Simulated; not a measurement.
## Al: geometry relaxation

System: Al (Fm-3m, 4 atoms in the cell).
Method: DFT, PBE, dispersion d3bj, plane waves, PAW, no spin polarisation.

The structure derives from a Materials Project entry. Figures and captions count atoms from 1; the log counts them from 0 in places.

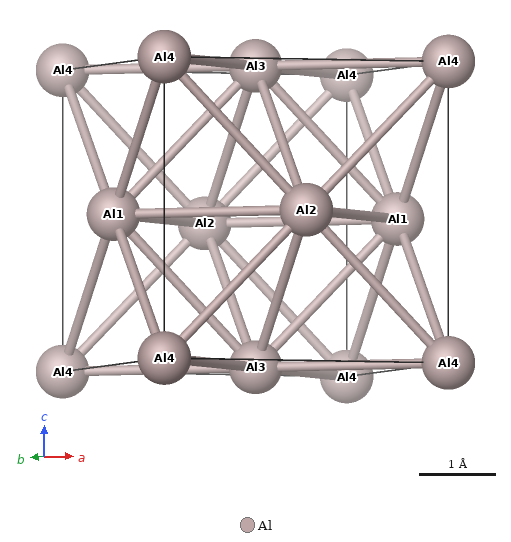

Figure 1. The input geometry (ball-and-stick view of the cell of the calculation, seen at an oblique angle; atoms are numbered from 1 in the order of the input).

Summary:

- outcome: converged
- space group (tolerance 0.01 Å): Fm-3m (225)
- electrons treated: 12
- free energy: −2151.3829 eV
- Fermi energy: 8.344 eV
- gap on the k-point mesh: none (metallic)
- pressure: 0.00 GPa
- final volume: 63.14 Å³
- largest force (length of the vector) at the end: under 0.001 eV/Å
- final cell: a = 3.982 Å, b = 3.982 Å, c = 3.982 Å, α = 90.00°, β = 90.00°, γ = 90.00°
- hardware: 1 thread of Intel Xeon @ 2.50GHz (Skylake/Cascade Lake), 192 GiB of memory available, shared host
- wall time: 3.2 s
- peak memory: 0.35 GiB

Remarks:

Settings noted for this run: kpoints.mp_grid.grid set to [7, 7, 7] (from [10, 10, 10]); basis.ecutrho_ratio set to 4; scf.n_extra_bands set to 16. These settings are looser than, or depart from, a standard set-up, so the numbers are not reference values for this system.

The input:
```yaml
crystal:
  lattice:
    - [3.9820785888, 0.0, 0.0]
    - [0.0, -3.9820785888, 0.0]
    - [0.0, 0.0, -3.9820785888]
  atoms:
    - { symbol: Al, position: [0.0, 0.5, 0.5] }
    - { symbol: Al, position: [0.5, 0.0, 0.5] }
    - { symbol: Al, position: [0.5, 0.5, 0.0] }
    - { symbol: Al, position: [0.0, 0.0, 0.0] }
basis:
  ecutwfc: 420
  ecutrho_ratio: 4
kpoints:
  mp_grid: { grid: [7, 7, 7] }
hamiltonian:
  xc: pbe
  dispersion: d3bj
scf:
  occupations: { method: gaussian, width: 0.1 }
  n_extra_bands: 16
output:
  forces: true
  eigenvalues: true
  stress: true
relax:
  adjacent_minimum: "off"
  f_tol: 0.015
  max_steps: 60
  cell: { stress_tol: 0.15 }
```

Command:
```bash
dft run input.yaml --threads 1 --pin off --max-ram 2560MiB --backend cpu --events-out ev --progress --plain --runs-dir out
```

What the program printed:
```
The last accepted step is kept in [file] (removed where the run ends without a failure and the disk answers)
scf.n_extra_bands = 16 over 6 filled bands (N_el = 12.0): the run solves 22 bands
Engine: dft, x86_64-unknown-linux-gnu
Pseudopotentials: kind: paw
Pseudopotential: Al, paw, valence charge 3, recommended cutoff 420 eV (normal), Al.paw
Functional definition: PBE
  parameter kappa = 0.804
  parameter beta = 0.06672455060314922
  exchange = pbe_x(kappa = kappa, mu = beta*pi^2/3)
  correlation = pbe_c(beta = beta)
Crystal: 4 atoms, lattice volume = 63.144 Å³
Basis set: ecut = 420 eV, 1237 PW (Γ), exchange–correlation on 54×54×54 points (8 copies of the dense FFT grid, shifted against one another)
Bands: 22, of which v1, the nominal top of the filled ones, is band 6 counted from 1 (5 counted from 0)
Symmetry: 192 space group operations
Space group: Fm-3m (ITA 225), of the structure as read, at distance tolerance 4.0e-5 Å
k-points: 20 of 343
Non-local potential: Al, projectors of the file, l = 0: 2, l = 1: 2, l = 2: 1
PAW form: soft (Blöchl's): semilocal exchange-correlation on the pseudo side does not see the compensation charge
PAW one-centre angular grid: Al, 110 points (default); XC on 64 Gauss nodes
Initial density: superposition of atomic densities (neutral atoms: chi_scale 0, normalization atom), corrected by the library's trained network
Initial wavefunctions: pseudopotential atomic-orbital guess
Functional: x = pbe(κ = 0.804, μ = 0.2195149727645171), c = pbe(β = 0.06672455060314922)
SCF iter   1: F=—  HF=-2151.382790 eV  |F-HF|=—  |Δ(HF+E_count)|=         —  Δρ=5.66e-4  dr2=8.73e-5  ethr=1.77e-3  ⟨swp⟩=5.0  Hψ=2398  notcnv=0  defer=44
preconditioner: auto → none  [metal: Δε(μ)=0.034 eV  Ē_g=12.710 eV  σ=0.100 eV  W_gap=0.19  n_scr=6 (ndim 8)  ℏωp=16.2 eV  f_vac=0.000  D(μ)=2.75/eV (n_scr^D=26)  sad-step TF]
SCF iter   2: F=—  HF=-2151.382861 eV  |F-HF|=—  |Δ(HF+E_count)|=   7.04e-5  Δρ=3.33e-4  dr2=3.55e-5  ethr=7.27e-7  ⟨swp⟩=1.9  Hψ=662  notcnv=0  defer=47
iter 3 did not close the SCF: its close was put off for the readings that it lacked (scf_convergence_deferred on its scf_iter line)
SCF iter   3: F=-2151.382899 eV  HF=-2151.382899 eV  |F-HF|=1.79e-7  |Δ(HF+E_count)|=   3.82e-5  Δρ=1.52e-5  dr2=4.63e-8  ethr=2.96e-7  ⟨swp⟩=2.0  Hψ=388  notcnv=0  defer=47
iter 4 did not close the SCF: its close was put off for the readings that it lacked (scf_convergence_deferred on its scf_iter line)
SCF iter   4: F=-2151.382899 eV  HF=-2151.382899 eV  |F-HF|=8.10e-9  |Δ(HF+E_count)|=   1.74e-7  Δρ=3.93e-6  dr2=3.43e-9  ethr=3.86e-10  ⟨swp⟩=1.2  Hψ=281  notcnv=0  defer=47
iter 5 did not close the SCF: its close was put off for the readings that it lacked (scf_convergence_deferred on its scf_iter line)
SCF iter   5: F=-2151.382899 eV  HF=-2151.382899 eV  |F-HF|=4.55e-13  |Δ(HF+E_count)|=   8.33e-9  Δρ=7.05e-8  dr2=1.44e-12  ethr=2.86e-11  ⟨swp⟩=2.0  Hψ=395  notcnv=0  defer=47
SCF iter   6: F=-2151.382899 eV  HF=-2151.382899 eV  |F-HF|=4.55e-13  |Δ(HF+E_count)|=  1.36e-12  Δρ=4.21e-9  dr2=1.22e-14  ethr=1.00e-12  ⟨swp⟩=7.8  Hψ=2366  notcnv=0
SCF 1 converged in 6 iterations: F = -2151.382899 eV  dr2 = 1.22e-14
  greatest PAW one-centre occupation: 0.446 electrons in one spin orbital (limit 2), on the Al atom at site 3 (counted from 0), in its partial waves of l = 0
relax step   1: F+E_penalty+E_count = -2151.38289928 eV  Δ(F+E_penalty+E_count) = +0.000e0 eV  max|allowed force component| = 1.387e-31 eV/Å  Δτ_max = 0.0000 Å  P = +0.004 GPa  Ω = 63.144 Å³  (6 SCF iters, accepted)
Initial density: handed on by an earlier stage of this run
Initial wavefunctions: pseudopotential atomic-orbital guess (no wavefunctions were taken with the density)
iter 1 solved again at ethr=1.64e-9 eV; its pass at ethr=3.10e-3 eV (dr2=1.97e-7 eV) is discarded
SCF iter   1: F=—  HF=-2151.382902 eV  |F-HF|=—  |Δ(HF+E_count)|=         —  Δρ=2.93e-8  dr2=4.17e-13  ethr=1.64e-9  ⟨swp⟩=3.5  Hψ=3741  notcnv=0  defer=1
eigensolver tolerance schedule: the retry pair's looser diagonalisation over-reported the residual by 471937.03 of it (diagonalisation noise at 0.33 of the residual, at the tolerance the schedule requests for it); recorded, not acted on — ethr = c·dr2/N_el stays at c = 1.0e-1
preconditioner: auto → none  [metal: Δε(μ)=0.035 eV  Ē_g=12.709 eV  σ=0.100 eV  W_gap=0.19  n_scr=6 (ndim 8)  ℏωp=16.2 eV  f_vac=0.000  D(μ)=2.74/eV (n_scr^D=26)]
SCF iter   2: F=-2151.382899 eV  HF=-2151.382899 eV  |F-HF|=4.55e-13  |Δ(HF+E_count)|=   2.51e-6  Δρ=1.38e-8  dr2=8.00e-14  ethr=1.00e-12  ⟨swp⟩=8.0  Hψ=1813  notcnv=0
SCF 2 converged in 2 iterations: F = -2151.382899 eV  dr2 = 8.00e-14
relax step   2: F+E_penalty+E_count = -2151.38289928 eV  Δ(F+E_penalty+E_count) = +3.229e-11 eV  max|allowed force component| = 7.909e-32 eV/Å  Δτ_max = 0.0000 Å  P = +0.004 GPa  Ω = 63.144 Å³  stress off target by 3.83e-3 GPa  SCF on the basis re-selected at this cell (its energy is not comparable with the rows above)  (2 SCF iters)
```

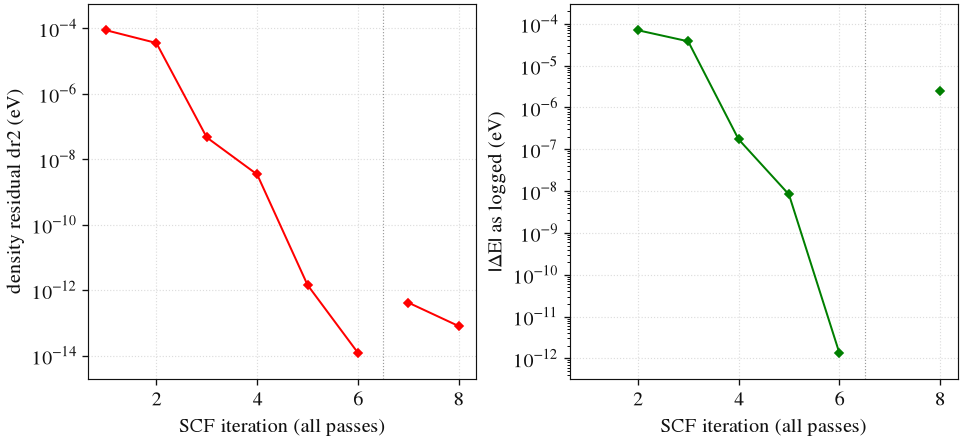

Figure 2. Convergence of the self-consistent field: density residual dr2 and size of the energy change against the SCF iteration. The dotted lines part the SCF passes of the relaxation: geometry steps, rejected trials and re-solves on a re-selected basis. The passes take 6 and 2 iterations.

```
basis re-selected at this cell: Δ(F+E_penalty+E_count) = +3.229e-11 eV, ΔP = -0.000 GPa vs the last step (what re-selecting the basis moved, of the pressure what is left beyond the Pulay correction that the steps carried, after the strain that the cell walked since its last selection, with what the two solves' SCF thresholds leave and, on support functions, any second-order correction that the steps lacked; it is no measure of the basis error at this ecutwfc). This SCF's stress stands 3.83e-3 GPa from its target on what of the cell is left free (relax.cell.stress_tol is 1.50e-1 GPa) and its largest allowed force component is 7.91e-32 eV/Å (relax.f_tol is 1.50e-2 eV/Å): within both
SCF converged after 2 iterations
Free energy (F): -2151.382899 eV
Harris-Foulkes:  -2151.382899 eV  (|F-HF|=4.55e-13)
Internal energy: -2151.369179 eV  (E = F + TS)
E sigma→0 (E₀):  -2151.376039 eV
Entropy (-TS):   -0.013720 eV (-3.430 meV/atom)
Fermi energy:    8.343839 eV
--- Per-component energies (eV) ---
  E_band       = 46.423569
  E_kinetic    = 93.867733
  E_local      = 42.336930  (includes V_loc(G=0)·N_el)
  E_nonlocal   = 41.570067
  E_hartree    = 0.460072
  E_xc         = -160.101099
  E_vxc        = -117.363749  (∫ρ·V_xc dr)
  E_paw        = -1869.665019  (= ΣΔE_a)
  E_vpaw       = -14.907547  (= ΣTr[D̂ρ^β])
  E_aug_tail   = -0.000009  (compensation charges beyond the density's cutoff)
  E_ewald      = -298.428814
  E_disp       = -1.409041  (pairwise vdW)
  E_smearing   = -0.013720  (= −TS)
  E_closure    = 0.000000  (closes the sum)
  Σ components = -2151.382899   (vs F -2151.382899, Δ=0.00e0)
--- Forces (eV/Å), atoms counted from 1 ---
  atom   1  Al     0.00000000    -0.00000000     0.00000000
  atom   2  Al     0.00000000    -0.00000000    -0.00000000
  atom   3  Al     0.00000000    -0.00000000    -0.00000000
  atom   4  Al     0.00000000    -0.00000000     0.00000000
  max |Σ_I F_I| component: 5.30e-31 eV/Å
--- Stress (GPa, compression-positive) ---
        0.003830      -0.000000      -0.000000
        0.000000       0.003830       0.000000
        0.000000       0.000000       0.003830
  P = ⅓ Tr σ = 0.0038 GPa (0.038 kbar)
--- Band table (eV; the first three rows and the last of 20) ---
  k-point 0: bands = ["-3.0228", "5.3879", "5.3879", "5.3879", "6.7971", "6.7971", "6.7971", "13.6458", "13.6458", "13.6458", "14.2224", "14.2224", "14.2224", "14.2224", "14.2224", "14.2224", "17.8948", "17.8948", "17.8948", "21.1782", "21.1782", "21.1782"]
  k-point 1: bands = ["-2.8326", "3.6303", "5.5608", "5.5608", "6.9781", "6.9781", "8.8802", "11.6430", "11.6430", "13.1582", "13.1582", "13.8333", "14.3814", "14.3814", "16.5745", "16.5745", "18.0711", "19.2393", "19.2393", "19.8652", "19.8652", "20.0322"]
  k-point 2: bands = ["-2.2634", "1.6502", "6.0803", "6.0803", "7.5070", "7.5070", "9.7297", "9.7297", "11.4793", "11.4793", "11.8347", "14.3946", "14.8590", "14.8590", "18.1886", "18.1886", "18.2279", "18.5895", "19.5301", "19.5301", "21.6272", "21.7516"]
  k-point 19: bands = ["2.0216", "3.2880", "3.2880", "3.2880", "4.6009", "4.6009", "4.6009", "5.8480", "18.0496", "18.0496", "18.0496", "18.5688", "18.5688", "18.5688", "19.6872", "19.6872", "20.2010", "20.2010", "20.2010", "20.8561", "20.8561", "21.9801"]
--- Relaxed structure (1 steps of the walk, 1 accepted, 1 SCFs on fresh bases) ---
  F+E_penalty+E_count = -2151.38289928 eV   max|allowed force component| = 7.909e-32 eV/Å   (the final SCF, on the basis selected at the relaxed cell)
  cell:  # Å, volume = 63.1436 Å³
    - [3.9820785888, 0.0, 0.0]
    - [0.0, -3.9820785888, 0.0]
    - [0.0, 0.0, -3.9820785888]
  atoms:
    - { symbol: Al, position: [0.0, 0.5, 0.5] }
    - { symbol: Al, position: [0.5, 0.0, 0.5] }
    - { symbol: Al, position: [0.5, 0.5, 0.0] }
    - { symbol: Al, position: [0.0, 0.0, 0.0] }
```

Trajectory as extended XYZ (Å, eV, eV/Å), 2 frames, from step=1 to step=2:
```
4
Lattice="3.9821 0.0000 0.0000 0.0000 -3.9821 0.0000 0.0000 0.0000 -3.9821" Properties=species:S:1:pos:R:3:forces:R:3 step=1 energy=-2151.38290 pressure_GPa=0.00
Al    0.0000   -1.9910   -1.9910    0.0000   0.0000   0.0000
Al    1.9910    0.0000   -1.9910    0.0000   0.0000   0.0000
Al    1.9910   -1.9910    0.0000    0.0000   0.0000   0.0000
Al    0.0000    0.0000    0.0000    0.0000   0.0000   0.0000
4
Lattice="3.9821 0.0000 0.0000 0.0000 -3.9821 0.0000 0.0000 0.0000 -3.9821" Properties=species:S:1:pos:R:3:forces:R:3 step=2 energy=-2151.38290 pressure_GPa=0.00
Al    0.0000   -1.9910   -1.9910    0.0000   0.0000   0.0000
Al    1.9910    0.0000   -1.9910    0.0000   0.0000   0.0000
Al    1.9910   -1.9910    0.0000    0.0000   0.0000   0.0000
Al    0.0000    0.0000    0.0000    0.0000   0.0000   0.0000
```
